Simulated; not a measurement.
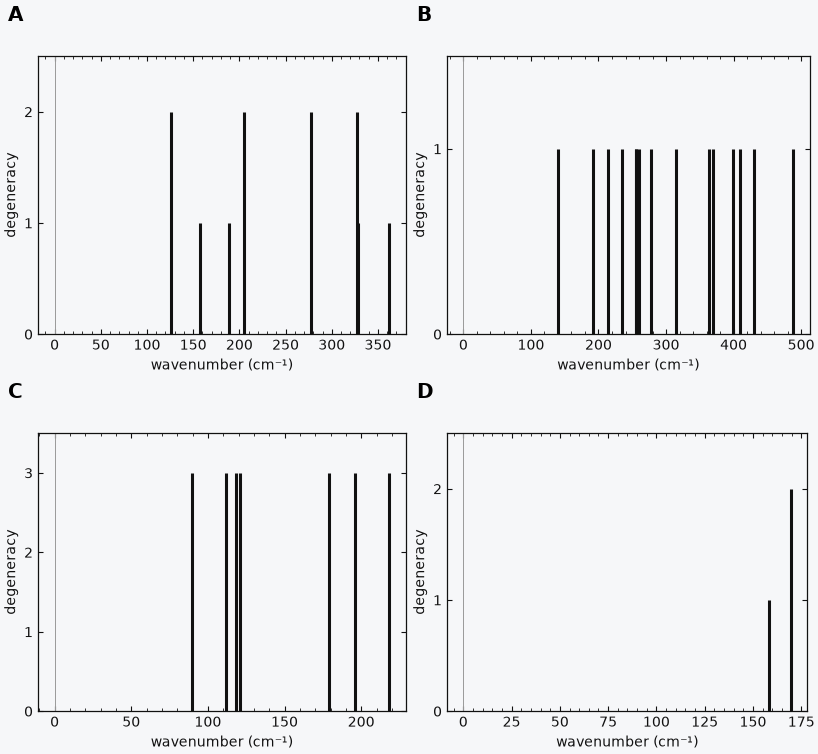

Each panel shows the zone-centre optical phonon frequencies (the three acoustic modes are left out) for one of these solids: Al₂Ru, Fddd (No. 70), 13.1 Å³/atom; Al₃Cu₂, P-3m1 (No. 164), 14.1 Å³/atom; NbRu, P4/mmm (No. 123), 14.9 Å³/atom; Ta₃Sb, Pm-3n (No. 223), 17.6 Å³/atom.

How it was computed, with an electronic-structure code: harmonic phonon frequencies at the zone centre with atoms at rest in the given cell, without the long-range term of polar modes, the three translations left out, imaginary frequencies are negative; plane waves with PAW datasets, Γ-centred k mesh. Level: LDA, no spin polarisation.

**Which panel belongs to which solid?**

A is Al₃Cu₂ (modes from 126.5 to 361.9 cm⁻¹); B is Al₂Ru (modes from 140.7 to 488.1 cm⁻¹); C is Ta₃Sb (modes from 89.6 to 218.3 cm⁻¹); D is NbRu (modes from 158.1 to 169.7 cm⁻¹).

For Al₂Ru, limits of the calculation: a crossing between the sampled k points may be missed.

For Al₃Cu₂, limits of the calculation: metal sensitive to the k mesh.

For NbRu, limits of the calculation: metal sensitive to the k mesh.

For Ta₃Sb, limits of the calculation: metal sensitive to the k mesh.

Run times: 4 timed runs behind this (LDA phonon) needed 95 s to 5 min of wall time each, on 1 to 2 threads of various AMD EPYC and Arm Neoverse processors. Launch command of the longest: `dft run input.yaml --threads 2 --pin off --max-ram 7168MiB --backend cpu --events-out ev --progress --plain --runs-dir out`. The hosts were shared, so the times are rough. The program was a development build.
